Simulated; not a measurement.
Run report: SiO$_{2}$, single-point calculation

System: SiO$_{2}$ (Ama2, 12 atoms in the cell).
Method: DFT, PBE, plane waves, PAW, spin-polarised.

The structure derives from a Materials Project entry. Some settings of this run were made unusual or wrong on purpose. Figures and captions count atoms from 1; the log counts them from 0 in places.

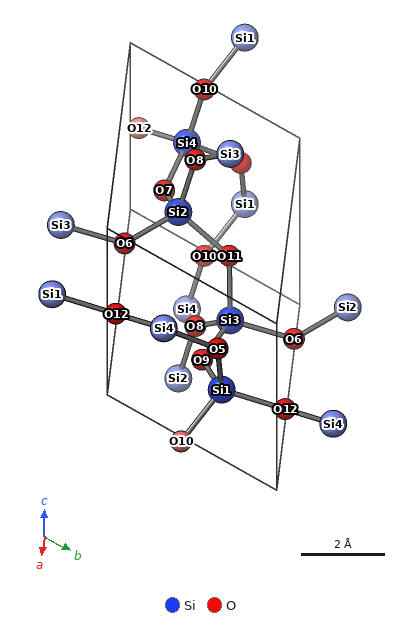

Fig. 1: The input geometry (ball-and-stick view of the cell of the calculation, seen at an oblique angle; neighbours outside the cell are drawn fainter; atoms are numbered from 1 in the order of the input). An atom can appear more than once, as a periodic image. Near neighbours in the periodic cell (some may lie outside the picture): Si has 4 O at 1.62 to 1.63 Å; O has 2 Si at 1.62 to 1.63 Å.

**Input file**
```yaml
crystal:
  lattice:
    - [8.0640734129, 0.0, 0.0]
    - [0.0, 4.262854097, 2.35174378]
    - [0.0, -4.262854097, 2.35174378]
  atoms:
    - { symbol: Si, position: [0.9366324445, 0.6666500621, 0.3427647541] }
    - { symbol: Si, position: [0.4366324445, 0.3427647541, 0.6666500621] }
    - { symbol: Si, position: [0.5633675555, 0.6666500621, 0.3427647541] }
    - { symbol: Si, position: [0.0633675555, 0.3427647541, 0.6666500621] }
    - { symbol: O, position: [0.0, 0.6516557234, 0.6516557234] }
    - { symbol: O, position: [0.5607358853, 0.0421065121, 0.4439218392] }
    - { symbol: O, position: [0.25, 0.2338381777, 0.5259690303] }
    - { symbol: O, position: [0.4392641147, 0.4439218392, 0.0421065121] }
    - { symbol: O, position: [0.75, 0.5259690303, 0.2338381777] }
    - { symbol: O, position: [0.0607358853, 0.4439218392, 0.0421065121] }
    - { symbol: O, position: [0.5, 0.6516557234, 0.6516557234] }
    - { symbol: O, position: [0.9392641147, 0.0421065121, 0.4439218392] }
basis:
  ecutwfc: 420
kpoints:
  mp_grid: { grid: [4, 6, 6] }
hamiltonian:
  xc: pbe
scf:
  occupations: { method: gaussian, width: 0.02 }
  max_iter: 80
output:
  forces: true
  eigenvalues: true
  stress: true
magnetization:
  spin_polarized: true
  initial_magnetization: 1
```

Launch command:
```bash
dft run input.yaml --threads 2 --pin off --max-ram 5120MiB --backend cpu --events-out ev --progress --plain --runs-dir out
```

**Log**
```
Engine: dft, aarch64-unknown-linux-gnu
Pseudopotentials: kind: paw
Pseudopotential: Si, paw, valence charge 4, recommended cutoff 420 eV (normal), Si.paw
Pseudopotential: O, paw, valence charge 6, recommended cutoff 420 eV (normal), O.paw
Functional definition: PBE
  parameter kappa = 0.804
  parameter beta = 0.06672455060314922
  exchange = pbe_x(kappa = kappa, mu = beta*pi^2/3)
  correlation = pbe_c(beta = beta)
Crystal: 12 atoms, lattice volume = 161.687 Å³
Basis set: ecut = 420 eV, 3151 PW (Γ), exchange–correlation on 108×72×72 points (8 copies of the dense FFT grid, shifted against one another)
Bands: 45, of which v1, the nominal top of the filled ones, is band 32 counted from 1 (31 counted from 0)
Symmetry: 4 space group operations
Space group: Ama2 (ITA 40), of the structure as read, at distance tolerance 5.4e-5 Å
Magnetic group: BNS 40.203 (UNI 301), of the structure as read, at distance tolerance 5.4e-5 Å
k-points: 39 of 144 (time reversal used)
Non-local potential: Si, projectors of the file, l = 0: 2, l = 1: 2, l = 2: 2
Non-local potential: O, projectors of the file, l = 0: 2, l = 1: 2, l = 2: 1
PAW form: soft (Blöchl's): semilocal exchange-correlation on the pseudo side does not see the compensation charge
PAW one-centre angular grid: Si, 110 points (default); XC on 64 Gauss nodes
PAW one-centre angular grid: O, 110 points (default); XC on 64 Gauss nodes
Initial density: superposition of atomic densities (chi_scale 0.1, normalization cell, long waves kept (reshape's long-wave potential 0.01 eV rms))
Starting moments: Σ|m| = 1 μB on 12 of 12 sites
Initial wavefunctions: pseudopotential atomic-orbital guess
Functional: x = pbe(κ = 0.804, μ = 0.2195149727645171), c = pbe(β = 0.06672455060314922)
SCF iter   1: F=—  HF=-7098.449870 eV  |F-HF|=—  |Δ(HF+E_count)|=         —  Δρ=6.00e-2 (↑6.00e-2 ↓5.95e-2)  dr2=2.07e1  dr2_m=2.59e-2  M=1.000 μB ∫|m|=1.000 μB  β_m=1.00  ethr=3.10e-3  ⟨swp⟩=6.8  Hψ=16542  notcnv=0  defer=66
preconditioner: auto → Kerker (q_TF=auto, 2.338 Å⁻¹)  [metal: Δε(μ)=0.002 eV  Ē_g=13.965 eV  σ=0.020 eV  W_gap=0.07  n_scr=36 (ndim 8)  ℏωp=20.2 eV  f_vac=0.082  D(μ)=8.85/eV (n_scr^D=90)]
spin=Collinear: Kerker preconditioning applied to the charge; magnetization (m = ρ↑ − ρ↓) channel mixes plain (no charge-response kernel on spin).
SCF iter   2: F=—  HF=-7097.874401 eV  |F-HF|=—  |Δ(HF+E_count)|=         —  Δρ=3.88e-2 (↑3.15e-2 ↓3.88e-2)  dr2=7.62e0  dr2_m=6.80e-2  M=0.000 μB ∫|m|=0.086 μB  β_m=0.30  ethr=3.10e-3  ⟨swp⟩=3.0  Hψ=7526  notcnv=0  defer=431
Mixer restart at iter 2: flushing history
preconditioner: auto → Resta (q_TF=auto, 2.338 Å⁻¹)  ε∞=2.8  [insulator: Δε(μ)=6.533 eV  Ē_g=17.533 eV  σ=0.020 eV  W_gap=1.00  n_scr=36 (ndim 8)  ℏωp=23.4 eV  f_vac=0.077  D(μ)=0.00/eV (n_scr^D=0)  ε∞_Penn≈2.8]
spin=Collinear: Resta preconditioning applied to the charge; magnetization (m = ρ↑ − ρ↓) channel mixes plain (no charge-response kernel on spin).
SCF iter   3: F=—  HF=-7096.326915 eV  |F-HF|=—  |Δ(HF+E_count)|=    1.55e0  Δρ=2.17e-2 (↑1.95e-2 ↓2.17e-2)  dr2=2.21e0  dr2_m=3.55e-2  M=0.000 μB ∫|m|=0.065 μB  β_m=0.30  ethr=3.10e-3  ⟨swp⟩=2.8  Hψ=5729  notcnv=0  defer=434
SCF iter   4: F=—  HF=-7095.990696 eV  |F-HF|=—  |Δ(HF+E_count)|=   3.36e-1  Δρ=1.34e-2 (↑1.34e-2 ↓1.08e-2)  dr2=3.98e-1  dr2_m=1.88e-2  M=0.000 μB ∫|m|=0.047 μB  β_m=0.30  ethr=3.10e-3  ⟨swp⟩=2.9  Hψ=6387  notcnv=0  defer=456
SCF iter   5: F=—  HF=-7096.008151 eV  |F-HF|=—  |Δ(HF+E_count)|=   1.75e-2  Δρ=3.24e-3 (↑2.50e-3 ↓3.24e-3)  dr2=1.06e-2  dr2_m=9.53e-3  M=0.000 μB ∫|m|=0.038 μB  β_m=0.30  ethr=6.22e-4  ⟨swp⟩=3.2  Hψ=6359  notcnv=0  defer=445
SCF iter   6: F=—  HF=-7096.015412 eV  |F-HF|=—  |Δ(HF+E_count)|=   7.26e-3  Δρ=2.23e-3 (↑2.06e-3 ↓2.23e-3)  dr2=5.41e-3  dr2_m=5.03e-3  M=0.000 μB ∫|m|=0.030 μB  β_m=0.30  ethr=1.65e-5  ⟨swp⟩=2.5  Hψ=4642  notcnv=0  defer=445
SCF iter   7: F=—  HF=-7096.024503 eV  |F-HF|=—  |Δ(HF+E_count)|=   9.09e-3  Δρ=1.36e-3 (↑1.36e-3 ↓1.35e-3)  dr2=1.96e-4  dr2_m=2.66e-3  M=0.000 μB ∫|m|=0.024 μB  β_m=0.30  ethr=8.45e-6  ⟨swp⟩=3.1  Hψ=5914  notcnv=0  defer=445
SCF iter   8: F=—  HF=-7096.025253 eV  |F-HF|=—  |Δ(HF+E_count)|=   7.50e-4  Δρ=1.02e-3 (↑9.69e-4 ↓1.02e-3)  dr2=8.18e-5  dr2_m=1.43e-3  M=0.000 μB ∫|m|=0.018 μB  β_m=0.30  ethr=3.06e-7  ⟨swp⟩=2.2  Hψ=5301  notcnv=0  defer=445
Mixer restart at iter 8: flushing history
spin-set hold released at iteration 8 (site moments contracting): the magnetisation degrees of freedom join the quasi-Newton model from the next iteration; the mixer history was flushed
SCF iter   9: F=—  HF=-7096.025623 eV  |F-HF|=—  |Δ(HF+E_count)|=   3.69e-4  Δρ=7.45e-4 (↑7.15e-4 ↓7.45e-4)  dr2=4.64e-5  dr2_m=7.75e-4  M=0.000 μB ∫|m|=0.014 μB  β_m=0.65  ethr=1.28e-7  ⟨swp⟩=2.7  Hψ=6059  notcnv=0  defer=445
SCF iter  10: F=—  HF=-7096.026070 eV  |F-HF|=—  |Δ(HF+E_count)|=   4.48e-4  Δρ=3.07e-5 (↑2.95e-5 ↓3.07e-5)  dr2=1.89e-6  dr2_m=1.01e-6  M=0.000 μB ∫|m|=0.002 μB  β_m=0.82  ethr=7.25e-8  ⟨swp⟩=2.0  Hψ=6079  notcnv=0  defer=445
SCF iter  11: F=—  HF=-7096.026216 eV  |F-HF|=—  |Δ(HF+E_count)|=   1.46e-4  Δρ=1.41e-5 (↑1.41e-5 ↓1.29e-5)  dr2=7.19e-7  dr2_m=9.40e-8  M=0.000 μB ∫|m|=0.001 μB  β_m=0.86  ethr=2.95e-9  ⟨swp⟩=2.0  Hψ=5580  notcnv=0  defer=445
SCF iter  12: F=—  HF=-7096.026217 eV  |F-HF|=—  |Δ(HF+E_count)|=   5.99e-7  Δρ=8.49e-6 (↑8.49e-6 ↓8.17e-6)  dr2=3.27e-7  dr2_m=7.93e-9  M=0.000 μB ∫|m|=0.000 μB  β_m=0.75  ethr=1.12e-9  ⟨swp⟩=2.0  Hψ=5555  notcnv=0  defer=445
SCF iter  13: F=—  HF=-7096.026217 eV  |F-HF|=—  |Δ(HF+E_count)|=   1.71e-8  Δρ=1.82e-6 (↑1.72e-6 ↓1.82e-6)  dr2=1.96e-8  dr2_m=4.55e-10  M=0.000 μB ∫|m|=0.000 μB  β_m=0.86  ethr=1.56e-10  ⟨swp⟩=14.0  Hψ=18471  notcnv=0
SCF iter  14: F=-7096.026217 eV  HF=-7096.026217 eV  |F-HF|=1.52e-9  |Δ(HF+E_count)|=   1.35e-8  Δρ=9.82e-7 (↑7.62e-7 ↓9.82e-7)  dr2=3.53e-9  dr2_m=3.93e-11  M=0.000 μB ∫|m|=0.000 μB  ethr=3.07e-11  ⟨swp⟩=3.7  Hψ=9896  notcnv=0
SCF 1 converged in 14 iterations: F = -7096.026217 eV  dr2 = 3.53e-9
  greatest PAW one-centre occupation: 0.864 electrons in one spin orbital (limit 2), on the O atom at site 11 (counted from 0), in its partial waves of l = 0
```

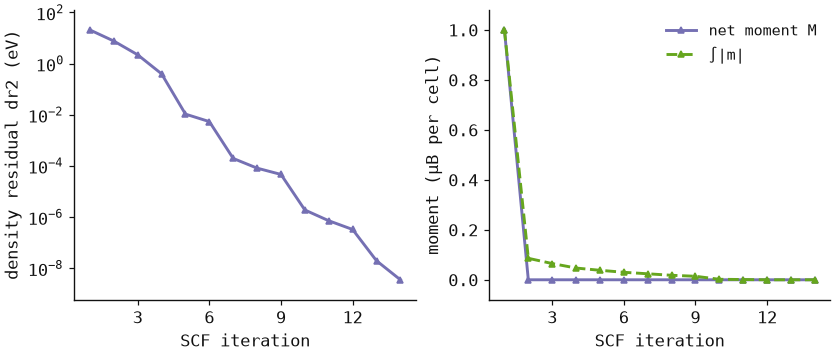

Fig. 2: Convergence of the self-consistent field: density residual dr2 and magnetic moment against the SCF iteration. The residual falls at every step. The net moment goes from 1.0 to 0.0 μB per cell, and ∫|m| falls to zero.

```
WARN: the starting moments were not kept: the SCF closed with an absolute magnetisation of 4.2e-6 μB, where they sum to 1 μB in size (12 sites). That is at most 0.1 of that sum. Measured as dr2_m measures the in/out step, that magnetisation stands 2.0e-12 eV from none, at or under the dr2_threshold of 1.0e-7 eV: it is no larger than a step whose dr2_m would equal this threshold. The system may hold no moment; this SCF shows only that its start led to no more than that. To try another start: raise the starting moments (crystal.atoms[].spin, magnetization.per_species, magnetization.initial_magnetization, or on a non-collinear deck that types none of these the spinor_matrix: blocks that start its atoms; where the total moment is fixed, keep their sum and leave initial_magnetization as it is; typed ones take the place of any that the run laid by itself, positive ones on a crystal's lanthanoids without a Hubbard term where scf.initial_density.shell_occupations: [] is typed) or, if the notice of its spin-set hold's release reads "site moments contracting" or "site moments show no strong build", lengthen the hold (scf.mixing.spin_hold: { on: { confirm: 4 } }). Each may lead to a state that holds a moment. A second SCF, from the converged charge density, with the starting moments and any scf.initial_density.shell_occupations laid on it anew, would have followed, and was not run: the deck does not ask for one (magnetization.retry_lost_moments is false, the default). To let it run, set magnetization.retry_lost_moments: true and run the deck again, where that key's refused combinations let it; where memory then withholds it, that run's warning says so.
SCF converged after 14 iterations
Magnetization: 0.0000 μB (32.0000 up, 32.0000 down)
Absolute magnetization: 0.0000 μB (∫|ρ↑−ρ↓|, with the PAW one-centre terms)
Spin contamination: 0.0000 ħ² per cell (⟨S²⟩ above its minimum at these occupations)
Per-site moments (μB) at R_I (Å): [(3.1251469273061353e-8, 0.6682073076302484), (3.125146925097939e-8, 0.6682073076302484), (3.1251469315312674e-8, 0.6682073076302484), (3.125146924806205e-8, 0.6682073076302484), (-2.8498089964291043e-7, 0.670880584018673), (-1.506664008992468e-7, 0.6682073076302484), (-2.632582723472841e-7, 0.6687064437976801), (-1.5066640101574894e-7, 0.6682073076302484), (-2.632582724339707e-7, 0.6687064437976801), (-1.506664009085997e-7, 0.6682073076302484), (-2.849808996541507e-7, 0.670880584018673), (-1.5066640097208283e-7, 0.6682073076302484)]
Free energy (F): -7096.026217 eV
Harris-Foulkes:  -7096.026217 eV  (|F-HF|=1.52e-9)
Internal energy: -7096.026217 eV  (E = F + TS)
E sigma→0 (E₀):  -7096.026217 eV
Fermi energy:    4.624929 eV
--- Per-component energies (eV) ---
  E_band       = -317.111009
  E_kinetic    = 1610.784242
  E_local      = -4261.453860  (includes V_loc(G=0)·N_el)
  E_nonlocal   = 481.287900
  E_hartree    = 1553.852332
  E_xc         = -818.269167
  E_vxc        = -949.895047  (∫ρ·V_xc dr)
  E_paw        = -3324.264989  (= ΣΔE_a)
  E_vpaw       = -305.561612  (= ΣTr[D̂ρ^β])
  E_aug_tail   = 0.020655  (compensation charges beyond the density's cutoff)
  E_ewald      = -2337.983329
  E_smearing   = -0.000000  (= −TS)
  E_closure    = -0.000000  (closes the sum)
  Σ components = -7096.026217   (vs F -7096.026217, Δ=0.00e0)
--- Forces (eV/Å), atoms counted from 1 ---
  atom   1  Si    -0.00289953    -0.00518412    -0.00230775
  atom   2  Si    -0.00289953     0.00518412    -0.00230775
  atom   3  Si     0.00289953    -0.00518412    -0.00230775
  atom   4  Si     0.00289953     0.00518412    -0.00230775
  atom   5  O     -0.00000000     0.00000000     0.00011296
  atom   6  O      0.00008237    -0.00029276     0.00093237
  atom   7  O      0.00000000    -0.00118472     0.00263382
  atom   8  O     -0.00008237     0.00029276     0.00093237
  atom   9  O      0.00000000     0.00118472     0.00263382
  atom  10  O      0.00008237     0.00029276     0.00093237
  atom  11  O      0.00000000     0.00000000     0.00011296
  atom  12  O     -0.00008237    -0.00029276     0.00093237
  max |Σ_I F_I| component: 7.94e-6 eV/Å
--- Stress (GPa, compression-positive) ---
        5.016533      -0.000000       0.000000
       -0.000000       5.034528      -0.000000
        0.000000      -0.000000       4.923178
  P = ⅓ Tr σ = 4.9914 GPa (49.914 kbar)
--- Band table (eV; the first three rows and the last of 78) ---
  k-point 0 ↑: bands = ["-17.5949", "-17.1214", "-16.1023", "-15.4721", "-15.4651", "-15.3861", "-15.3578", "-15.3568", "-6.9889", "-6.0647", "-4.1899", "-3.8399", "-3.6184", "-3.4446", "-3.2939", "-3.0536", "-1.2466", "-1.2430", "-0.5462", "-0.4412", "-0.0139", "0.0373", "0.1149", "0.2962", "0.2989", "0.3536", "0.4351", "0.7171", "1.2172", "1.2651", "1.3516", "1.5879", "7.6379", "10.0433", "10.7561", "10.8146", "11.0003", "11.9268", "12.4689", "12.6047", "13.4829", "13.5111", "13.6000", "13.8645", "14.0819"]
  k-point 1 ↑: bands = ["-17.5114", "-17.0337", "-16.1848", "-15.5030", "-15.4832", "-15.4770", "-15.3759", "-15.3759", "-6.8352", "-5.9218", "-4.4286", "-3.9009", "-3.5996", "-3.4129", "-3.1849", "-2.9275", "-1.3781", "-1.1954", "-0.5494", "-0.5124", "-0.1118", "-0.0050", "0.1106", "0.2223", "0.3012", "0.4164", "0.5933", "0.6546", "1.1665", "1.2710", "1.3376", "1.5501", "8.0730", "10.3332", "10.8822", "10.9555", "11.1470", "11.8000", "12.3935", "12.4006", "13.0802", "13.2705", "13.5929", "13.9508", "14.0591"]
  k-point 2 ↑: bands = ["-17.2898", "-16.8004", "-16.4187", "-15.8055", "-15.5029", "-15.4880", "-15.4119", "-15.4013", "-6.4438", "-5.5775", "-4.9265", "-4.0984", "-3.5274", "-3.3083", "-2.9528", "-2.7622", "-1.5077", "-1.2034", "-0.6917", "-0.6797", "-0.4955", "-0.0760", "0.0839", "0.2797", "0.3718", "0.4906", "0.6770", "0.8528", "1.1101", "1.2548", "1.3128", "1.4804", "9.0856", "10.9714", "11.0150", "11.3356", "11.4912", "11.6501", "11.9319", "12.1648", "12.6608", "12.6966", "13.3953", "13.6122", "13.6251"]
  k-point 38 ↓: bands = ["-16.9421", "-16.9421", "-16.2471", "-16.2471", "-15.4753", "-15.4753", "-15.4579", "-15.4579", "-5.8954", "-5.8954", "-4.3059", "-4.3059", "-3.1827", "-3.1827", "-3.0377", "-3.0377", "-1.0953", "-1.0953", "-0.6423", "-0.6423", "-0.6025", "-0.6025", "-0.0408", "-0.0408", "0.1041", "0.1041", "0.5757", "0.5757", "1.2834", "1.2834", "1.4723", "1.4723", "10.3226", "10.3226", "10.8675", "10.8675", "11.0819", "11.0819", "11.5196", "11.5196", "13.1591", "13.1591", "13.7706", "13.7706", "14.5705"]
```

**What the run reported**

```tsv
quantity	value
outcome	converged
space group (tolerance 0.01 Å)	Ama2 (40)
electrons treated	64
free energy	−7096.0262 eV
Fermi energy	4.625 eV
gap on the k-point mesh	6.03 eV
net moment of the cell	0.00 μB
integrated absolute moment	0.00 μB
pressure	4.99 GPa
largest force (length of the vector)	0.006 eV/Å
hardware	2 threads of Arm Neoverse V2, 24 GiB of memory available, shared host
wall time	34 s (CPU time 67 s)
peak memory	0.64 GiB
```

**Remarks**

The input was spoiled on purpose: a spin that needn't suit the system (`magnetization`). It hardly changed the energy here: the run converged to that of the sound run within 1 meV per atom. Warnings of the run: starting moments were lost or changed.
